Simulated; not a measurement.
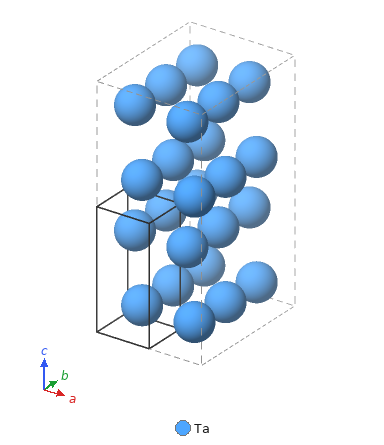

We look at a spheres-only model of the crystal slightly off an axis. A 2×3×2 array of cells is drawn; the conventional unit cell has the solid edges.

Notes on the structure:

- The element is tantalum.
- It belongs to space group P6_3/mmc (No. 194) and has a primitive hexagonal lattice.
- In terms of structure types, this is hexagonal close-packed (Mg type).
- The cell holds two atoms.
- Around each Ta lie twelve Ta in an anticuboctahedral arrangement.

The structure comes from a structure as deposited in the Crystallography Open Database, with elements exchanged, so it need not be a known form of the compound. The cell was then strained or its atoms displaced on purpose. It went into a calculation with the program.

At this level of theory the cell isn't at rest (stretched, at -36 GPa), so its distances can differ from those at equilibrium, the more so the softer the solid.

Cost: the PBEsol single point behind this (2 atoms in its input) took 23 s of wall time on one thread (processor not recorded). Launch command: `dft run input.yaml --threads 1 --pin off --max-ram 1331MiB --backend cpu --events-out ev --progress --plain --runs-dir out`. The program was a development build.
